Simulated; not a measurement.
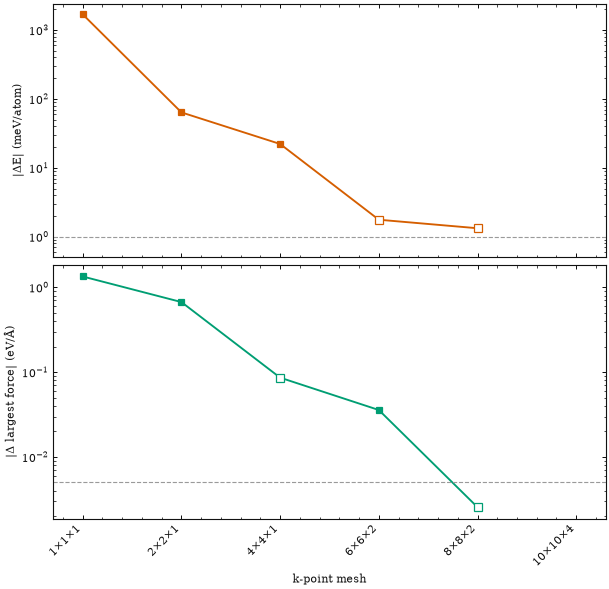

Scan of the k-point mesh.
- system: Hf2S (P1, 6 atoms in the cell)
- method: DFT PBE, scalar-relativistic, plane waves, PAW; cutoff 420 eV, Gaussian smearing of 0.1 eV
ΔE is the free energy less its value at the densest setting, 10×10×4.
Dashed lines or grey bands mark the tolerance: 1 meV/atom and 0.005 eV/Å.
On logarithmic panels, open markers lie below the reference value and filled ones above.
The atoms sit off their equilibrium sites.

What is enough for the free energy to 1 meV/atom?

Answer. The free energy at the last setting but one, 8×8×2, is still more than 1 meV/atom from the densest setting's value, so the scan doesn't show it converged. It is off by 1700 meV/atom at 1×1×1, 22 meV/atom at 4×4×1 and 1.3 meV/atom at 8×8×2. The system is metallic at this level, and the Fermi surface makes the k-point sum converge slowly and unevenly.

And the largest force, to 0.005 eV/Å?

Answer. The largest force is within 0.005 eV/Å of the densest setting's value from 8×8×2 on. That rests on a single mesh and may be a chance crossing. It is off by 1.3 eV/Å at 1×1×1, 0.086 eV/Å at 4×4×1 and 0.036 eV/Å at 6×6×2.

Cost: 6 timed runs behind this (PBE single point; inputs of 6 atoms) took 2.1 s to 2.8 min of wall time each (median 18 s), on one thread of Intel Xeon Platinum 8259CL (Skylake/Cascade Lake). The hosts were shared, so the times are rough. The program was a development build.
